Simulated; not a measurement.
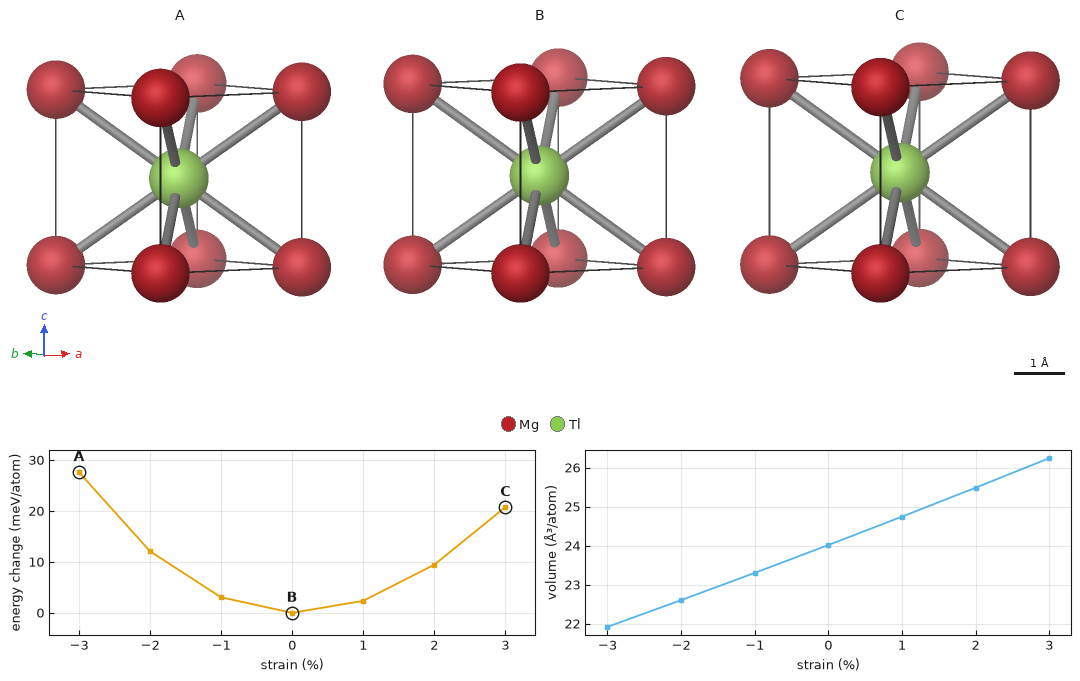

Members of a series of calculations on a crystal of MgTl (set up in Pm-3m), marked on the first curve. Style: ball-and-stick. Shown: the cell of the calculation, from a free direction.

These are results of DFT r2SCAN, scalar-relativistic, plane waves, PAW, not measurements. Settings: plane-wave cutoff 500 eV; k-point mesh 12 × 12 × 12; occupations gaussian; smearing width 0.1 eV; no spin polarisation.

> Which kind of strain is it, and how does the structure respond?

Equal strain along all axes, cell held, atoms relaxed. A (strain −3.0 %): energy change 27.6 meV/atom, volume 21.92 Å³ per atom. B (strain 0.0 %): energy change 0.0 meV/atom, volume 24.02 Å³ per atom. C (strain 3.0 %): energy change 20.7 meV/atom, volume 26.24 Å³ per atom. The rest compares A with C. The drawn cell changes as follows: a = b = c 3.526 → 3.744 Å (+6.2 %); the volume changes by +19.7 %. Some distances before and after: Mg–Tl 3.054 → 3.242 Å.

Timing: 7 of the runs behind this (r2SCAN single point; inputs of 2 atoms) needed 5 to 7.2 s of wall time each (median 5.7 s), on one thread (processor not recorded). The program was a development build.
